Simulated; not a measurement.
**Zr2Fe: a changed input and its effect**

System: Zr2Fe (I4/mcm, 6 atoms in the cell).
Method of the first run: DFT, r2SCAN, PAW, plane waves, scalar-relativistic, spin-polarised.

The structure derives from an entry of the Crystallography Open Database. Text and figures count atoms from 1; the logs count them from 0 in places.

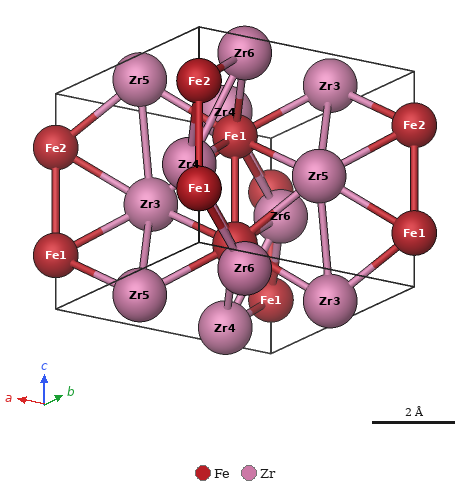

**Figure 1.** The structure (ball-and-stick view of the cell 2 times as large as that of the calculation, set on its symmetry axes, seen at an oblique angle; atoms are numbered from 1 in the order of the input).

## Input file, the first run
```yaml
crystal:
  lattice:
    - [-3.1925, 3.1925, 2.798]
    - [3.1925, -3.1925, 2.798]
    - [3.1925, 3.1925, -2.798]
  atoms:
    - { symbol: Fe, position: [0.25, 0.25, 0.0] }
    - { symbol: Fe, position: [0.75, 0.75, 0.0] }
    - { symbol: Zr, position: [0.6728, 0.1728, 0.8456] }
    - { symbol: Zr, position: [0.1728, 0.3272, 0.5] }
    - { symbol: Zr, position: [0.3272, 0.8272, 0.1544] }
    - { symbol: Zr, position: [0.8272, 0.6728, 0.5] }
magnetization:
  spin_polarized: true
  initial_magnetization: 0.0
  spin_locking: { lock_magnetization: hard }
hamiltonian:
  xc: r2scan
  pseudopotentials: { kind: paw }
basis:
  ecutwfc: 500
kpoints:
  mp_grid: { grid: [5, 5, 5] }
scf:
  occupations: { method: fermi_dirac, width: 0.1 }
  lower_state_search: "off"
  max_iter: 150
output:
  forces: true
  stress: true
```

Hardware: 2 threads of an Arm (aarch64) CPU, shared host.

## Output, shortened to warnings, some set-up lines, iterations and results (the first run)
```
Warning: output.stress: scf.convergence.dr2_threshold = 1e-7 eV (the SCF's general default) is looser than the 6e-10 eV advised for a printed stress (1e-10 eV for each atom of the cell: 6). What an SCF threshold leaves in a stress goes as its square root, and in the free energy as the threshold itself, and one threshold admits the most on a small cell: of the crystals measured, under no hybrid …
Basis set: ecut = 500 eV, 2919 PW (Γ), exchange–correlation on 160×160×160 points (64 copies of the dense FFT grid, shifted against one another)
Symmetry: 16 space group operations
k-points: 18 of 125
Initial density: superposition of atomic densities (chi_scale 0.1, normalization cell, long waves kept (reshape's long-wave potential 0.00 eV rms))
[...]
SCF iter   1: F=—  HF=-25752.605205 eV  |F-HF|=—  |Δ(HF+E_count)|=         —  Δρ=6.58e-2 (↑6.58e-2 ↓6.58e-2)  dr2=1.55e1  dr2_τ=2.32e-2  dr2_m=0.00e0  M=0.000 μB ∫|m|=0.000 …
SCF iter   2: F=—  HF=-25754.133947 eV  |F-HF|=—  |Δ(HF+E_count)|=    1.53e0  Δρ=8.33e-2 (↑8.33e-2 ↓8.33e-2)  dr2=4.21e1  dr2_τ=8.47e-2  dr2_m=0.00e0  M=0.000 μB ∫|m|=0.000 …
SCF iter   3: F=—  HF=-25751.816588 eV  |F-HF|=—  |Δ(HF+E_count)|=    2.32e0  Δρ=1.70e-2 (↑1.70e-2 ↓1.70e-2)  dr2=1.73e0  dr2_τ=3.71e-3  dr2_m=0.00e0  M=0.000 μB ∫|m|=0.000 …
SCF iter   4: F=—  HF=-25751.585733 eV  |F-HF|=—  |Δ(HF+E_count)|=   2.31e-1  Δρ=2.04e-2 (↑2.04e-2 ↓2.04e-2)  dr2=1.65e0  dr2_τ=2.61e-2  dr2_m=0.00e0  M=0.000 μB ∫|m|=0.000 …
SCF iter   5: F=—  HF=-25751.551271 eV  |F-HF|=—  |Δ(HF+E_count)|=   3.45e-2  Δρ=1.26e-2 (↑1.26e-2 ↓1.26e-2)  dr2=9.48e-1  dr2_τ=4.46e-3  dr2_m=0.00e0  M=0.000 μB ∫|m|=0.000 …
SCF iter   6: F=—  HF=-25751.535072 eV  |F-HF|=—  |Δ(HF+E_count)|=   1.62e-2  Δρ=7.61e-3 (↑7.61e-3 ↓7.61e-3)  dr2=3.22e-1  dr2_τ=1.07e-3  dr2_m=0.00e0  M=0.000 μB ∫|m|=0.000 …
SCF iter   7: F=—  HF=-25751.524563 eV  |F-HF|=—  |Δ(HF+E_count)|=   1.05e-2  Δρ=3.15e-3 (↑3.15e-3 ↓3.15e-3)  dr2=5.44e-2  dr2_τ=1.73e-4  dr2_m=0.00e0  M=0.000 μB ∫|m|=0.000 …
SCF iter   8: F=—  HF=-25751.522586 eV  |F-HF|=—  |Δ(HF+E_count)|=   1.98e-3  Δρ=4.17e-4 (↑4.17e-4 ↓4.17e-4)  dr2=9.10e-4  dr2_τ=5.32e-6  dr2_m=0.00e0  M=0.000 μB ∫|m|=0.000 …
SCF iter   9: F=—  HF=-25751.522643 eV  |F-HF|=—  |Δ(HF+E_count)|=   5.71e-5  Δρ=2.71e-4 (↑2.71e-4 ↓2.71e-4)  dr2=4.51e-4  dr2_τ=1.68e-6  dr2_m=0.00e0  M=0.000 μB ∫|m|=0.000 …
SCF iter  10: F=—  HF=-25751.522630 eV  |F-HF|=—  |Δ(HF+E_count)|=   1.22e-5  Δρ=4.04e-5 (↑4.04e-5 ↓4.04e-5)  dr2=8.24e-6  dr2_τ=1.86e-8  dr2_m=0.00e0  M=0.000 μB ∫|m|=0.000 …
SCF iter  11: F=—  HF=-25751.522639 eV  |F-HF|=—  |Δ(HF+E_count)|=   8.91e-6  Δρ=1.02e-5 (↑1.02e-5 ↓1.02e-5)  dr2=5.53e-7  dr2_τ=2.47e-9  dr2_m=0.00e0  M=0.000 μB ∫|m|=0.000 …
SCF iter  12: F=-25751.522639 eV  HF=-25751.522639 eV  |F-HF|=3.27e-8  |Δ(HF+E_count)|=   2.33e-8  Δρ=2.66e-6 (↑2.66e-6 ↓2.66e-6)  dr2=4.19e-8  dr2_τ=2.31e-10  dr2_m=0.00e0  …
SCF 1 converged in 12 iterations: F = -25751.522639 eV  dr2 = 4.19e-8
SCF converged after 12 iterations
Stability checked in part: among states of this total moment the steps that led to this state did not find it unstable. No probe was made; neither looks for a lower state of another moment (fixed_total_moment; see scf.lower_state_search)
Magnetization: 0.0000 μB (40.0000 up, 40.0000 down)
Absolute magnetization: 0.0000 μB (∫|ρ↑−ρ↓|)
Spin contamination: 0.0000 ħ² per cell (⟨S²⟩ above its minimum at these occupations)
Per-site moments (μB) at R_I (Å): [(0.0, 1.1326241479105024), (0.0, 1.1326241479105024), (0.0, 1.1326241479105024), (0.0, 1.1326241479105026), (0.0, 1.1326241479105024), (0.0, 1.1326241479105028)]
Free energy (F): -25751.522639 eV
Harris-Foulkes:  -25751.522639 eV  (|F-HF|=3.27e-8)
Internal energy: -25751.275865 eV  (E = F + TS)
E sigma→0 (E₀):  -25751.399252 eV
Entropy (-TS):   -0.246775 eV (-41.129 meV/atom)
Fermi energy:    14.855588 (↑ 14.855588, ↓ 14.855588) eV
--- Per-component energies (eV) ---
  E_band       = -939.900547
  E_kinetic    = 2038.864793
  E_local      = -8186.080797  (includes V_loc(G=0)·N_el)
  E_nonlocal   = 753.501016
  E_hartree    = 3262.099722
  E_xc         = -849.319654
  E_vxc        = -1181.817373  (∫ρ·V_xc dr)
  E_paw        = -14637.838317  (= ΣΔE_a)
  E_vpaw       = -963.306840  (= ΣTr[D̂ρ^β])
  E_aug_tail   = 0.000556  (compensation charges beyond the density's cutoff)
  E_vtau       = 74.756434  (kinetic-family band-sum trace: ∫τ·v_τ [+ j·A + Jᵃ·Aᵃ] dr)
  E_ewald      = -8131.265266
  E_core_change = -1.237916  (= ΣΔE_core)
  E_smearing   = -0.246775  (= −TS)
  E_closure    = 0.000000  (closes the sum)
  Σ components = -25751.522639   (vs F -25751.522639, Δ=0.00e0)
--- Forces (eV/Å), atoms counted from 1 ---
  atom   1  Fe     0.00000000     0.00000000     0.00000000
  atom   2  Fe    -0.00000000     0.00000000     0.00000000
  atom   3  Zr     0.37984718     0.37984718     0.00000000
  atom   4  Zr    -0.37984718     0.37984718     0.00000000
  atom   5  Zr    -0.37984718    -0.37984718    -0.00000000
  atom   6  Zr     0.37984718    -0.37984718     0.00000000
  max |Σ_I F_I| component: 5.55e-17 eV/Å
--- Stress (GPa, compression-positive) ---
       -5.419306       0.000000      -0.000000
        0.000000      -5.419306       0.000000
        0.000000       0.000000      -1.112155
  P = ⅓ Tr σ = -3.9836 GPa (-39.836 kbar)
```

The input of the second run differs as follows (lines with − go, lines with + come):
```diff
-    - { symbol: Fe, position: [0.25, 0.25, 0.0] }
-    - { symbol: Fe, position: [0.75, 0.75, 0.0] }
+    - { symbol: Fe, position: [0.25, 0.25, 0.0], spin: 2.37 }
+    - { symbol: Fe, position: [0.75, 0.75, 0.0], spin: 2.37 }
-  initial_magnetization: 0.0
+  initial_magnetization: 4.74
```

What does this change do to the results?

The total moment is fixed by the input in the first run and the second run, so the state need not be the lowest. With the same functional and potentials, the second run lies 14.3 meV per atom lower. The net moment of the cell goes from 0.00 to 4.74 μB. The pressure goes from −3.98 to 2.58 GPa. The largest force goes from 0.537 to 0.464 eV/Å. The SCF takes 19 iterations against 12.

## Output, shortened to warnings, some set-up lines, iterations and results (the second run)
```
Warning: This run holds its total moment fixed (magnetization.spin_locking.lock_magnetization: hard) and mixes its density by anderson or broyden (scf.mixing.algorithm, typed or taken by auto). Slabs with a fixed moment have converged under broyden above another state at the same moment, at the default mixing steps and at smaller ones, and under scf.lower_state_search: standard, light or off a …
Warning: output.stress: scf.convergence.dr2_threshold = 1e-7 eV (the SCF's general default) is looser than the 6e-10 eV advised for a printed stress (1e-10 eV for each atom of the cell: 6). What an SCF threshold leaves in a stress goes as its square root, and in the free energy as the threshold itself, and one threshold admits the most on a small cell: of the crystals measured, under no hybrid …
Basis set: ecut = 500 eV, 2919 PW (Γ), exchange–correlation on 160×160×160 points (64 copies of the dense FFT grid, shifted against one another)
Symmetry: 16 space group operations
k-points: 18 of 125
Initial density: superposition of atomic densities (chi_scale 0.1, normalization cell)
[...]
SCF iter   1: F=—  HF=-25753.746744 eV  |F-HF|=—  |Δ(HF+E_count)|=         —  Δρ=1.09e-1 (↑3.08e-2 ↓1.09e-1)  dr2=3.98e1  dr2_τ=2.75e-1  dr2_m=1.82e0  M=4.740 μB ∫|m|=4.784 …
SCF iter   2: F=—  HF=-25753.278532 eV  |F-HF|=—  |Δ(HF+E_count)|=   4.68e-1  Δρ=1.14e-1 (↑5.95e-2 ↓1.14e-1)  dr2=2.65e1  dr2_τ=2.39e-1  dr2_m=1.05e0  M=4.740 μB ∫|m|=5.052 …
SCF iter   3: F=—  HF=-25752.048387 eV  |F-HF|=—  |Δ(HF+E_count)|=    1.23e0  Δρ=2.13e-2 (↑2.13e-2 ↓1.83e-2)  dr2=4.76e0  dr2_τ=5.93e-3  dr2_m=3.79e-2  M=4.740 μB ∫|m|=5.123 …
SCF iter   4: F=—  HF=-25751.468645 eV  |F-HF|=—  |Δ(HF+E_count)|=   5.80e-1  Δρ=9.95e-3 (↑9.66e-3 ↓9.95e-3)  dr2=7.33e-1  dr2_τ=4.40e-3  dr2_m=1.45e-3  M=4.740 μB ∫|m|=5.408 …
SCF iter   5: F=—  HF=-25751.351195 eV  |F-HF|=—  |Δ(HF+E_count)|=   1.17e-1  Δρ=8.81e-3 (↑8.81e-3 ↓4.26e-3)  dr2=2.14e-1  dr2_τ=2.01e-3  dr2_m=1.05e-2  M=4.740 μB ∫|m|=5.833 …
[... 10 lines ...]
SCF iter  16: F=—  HF=-25751.608659 eV  |F-HF|=—  |Δ(HF+E_count)|=   4.85e-6  Δρ=2.39e-5 (↑1.01e-5 ↓2.39e-5)  dr2=1.02e-6  dr2_τ=7.06e-9  dr2_m=1.05e-7  M=4.740 μB ∫|m|=6.098 …
SCF iter  17: F=—  HF=-25751.608659 eV  |F-HF|=—  |Δ(HF+E_count)|=   1.26e-7  Δρ=1.00e-5 (↑1.00e-5 ↓6.79e-6)  dr2=2.43e-7  dr2_τ=2.16e-9  dr2_m=1.42e-8  M=4.740 μB ∫|m|=6.097 …
SCF iter  18: F=—  HF=-25751.608659 eV  |F-HF|=—  |Δ(HF+E_count)|=   6.69e-8  Δρ=1.40e-5 (↑6.76e-6 ↓1.40e-5)  dr2=4.11e-7  dr2_τ=2.45e-9  dr2_m=1.83e-8  M=4.740 μB ∫|m|=6.098 …
SCF iter  19: F=-25751.608659 eV  HF=-25751.608659 eV  |F-HF|=1.93e-8  |Δ(HF+E_count)|=   2.28e-7  Δρ=4.16e-6 (↑2.60e-6 ↓4.16e-6)  dr2=3.60e-8  dr2_τ=2.11e-10  dr2_m=1.43e-9  …
SCF 1 converged in 19 iterations: F = -25751.608659 eV  dr2 = 3.60e-8
this state was not tested for a lower state beside it, because the mixer in use, unlike msr1, does not test its closes by its own steps (another_mixer; see scf.mixing.algorithm and scf.lower_state_search)
SCF converged after 19 iterations
Magnetization: 4.7400 μB (42.3700 up, 37.6300 down)
Absolute magnetization: 6.1124 μB (∫|ρ↑−ρ↓|, with the PAW one-centre terms)
Spin contamination: 0.7808 ħ² per cell (⟨S²⟩ above its minimum at these occupations)
Per-site moments (μB) at R_I (Å): [(2.3458926003328244, 1.1326241479105024), (2.3458926003328244, 1.1326241479105024), (-0.005770935788986274, 1.1326241479105024), (-0.005770935788985797, 1.1326241479105026), (-0.005770935788986071, 1.1326241479105024), (-0.0057709357889857895, 1.1326241479105028)]
Free energy (F): -25751.608659 eV
Harris-Foulkes:  -25751.608659 eV  (|F-HF|=1.93e-8)
Internal energy: -25751.367054 eV  (E = F + TS)
E sigma→0 (E₀):  -25751.487856 eV
Entropy (-TS):   -0.241605 eV (-40.268 meV/atom)
Fermi energy:    15.011447 (↑ 15.210042, ↓ 14.812851) eV
--- Per-component energies (eV) ---
  E_band       = -952.292303
  E_kinetic    = 2035.020876
  E_local      = -8175.030345  (includes V_loc(G=0)·N_el)
  E_nonlocal   = 761.523109
  E_hartree    = 3251.029637
  E_xc         = -849.104303
  E_vxc        = -1180.889426  (∫ρ·V_xc dr)
  E_paw        = -14642.303402  (= ΣΔE_a)
  E_vpaw       = -969.362970  (= ΣTr[D̂ρ^β])
  E_aug_tail   = 0.000557  (compensation charges beyond the density's cutoff)
  E_vtau       = 74.372784  (kinetic-family band-sum trace: ∫τ·v_τ [+ j·A + Jᵃ·Aᵃ] dr)
  E_ewald      = -8131.265266
  E_core_change = -1.237916  (= ΣΔE_core)
  E_smearing   = -0.241605  (= −TS)
  E_closure    = 0.000000  (closes the sum)
  Σ components = -25751.608659   (vs F -25751.608659, Δ=0.00e0)
--- Forces (eV/Å), atoms counted from 1 ---
  atom   1  Fe    -0.00000000     0.00000000     0.00000000
  atom   2  Fe     0.00000000     0.00000000     0.00000000
  atom   3  Zr    -0.32840074    -0.32840074     0.00000000
  atom   4  Zr     0.32840074    -0.32840074     0.00000000
  atom   5  Zr     0.32840074     0.32840074     0.00000000
  atom   6  Zr    -0.32840074     0.32840074     0.00000000
  max |Σ_I F_I| component: 1.11e-16 eV/Å
--- Stress (GPa, compression-positive) ---
        4.517927       0.000000       0.000000
        0.000000       4.517927       0.000000
       -0.000000       0.000000      -1.307258
  P = ⅓ Tr σ = 2.5762 GPa (25.762 kbar)
```

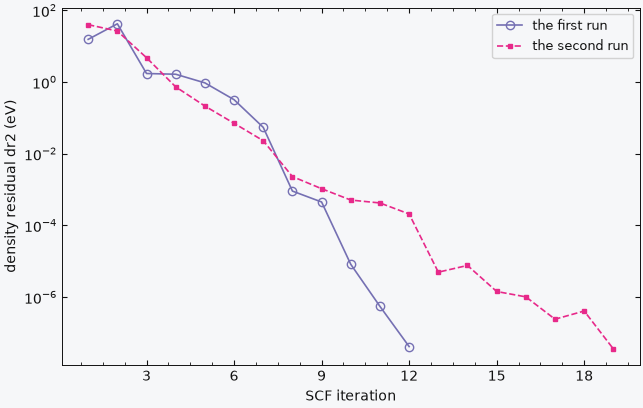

**Figure 2.** Convergence of the two runs: density residual dr2 against the SCF iteration. The first run takes 12 iterations in all, and the second run takes 19.

## The two runs side by side

| quantity | the first run | the second run |
| --- | --- | --- |
| outcome | converged | converged |
| free energy per atom (eV) | −4291.9204 | −4291.9348 |
| energy per atom, smearing taken to zero (eV) | −4291.8999 | −4291.9146 |
| net moment of the cell (μB) | 0.00 | 4.74 |
| absolute moment of the cell (μB) | 0.00 | 6.11 |
| pressure (GPa) | −3.98 | 2.58 |
| largest force (eV/Å) | 0.537 | 0.464 |
| SCF iterations | 12 | 19 |
| irreducible k-points | 18 | 18 |
| plane waves at Γ | 2919 | 2919 |
| wall time (shared host) | 7.8 s | 24 s |

For the first run: Warnings: the SCF threshold is looser than advised for the printed stress. For the second run: Warnings: the fixed-moment state was not checked against others; the state was not tested for a lower one; the SCF threshold is looser than advised for the printed stress.
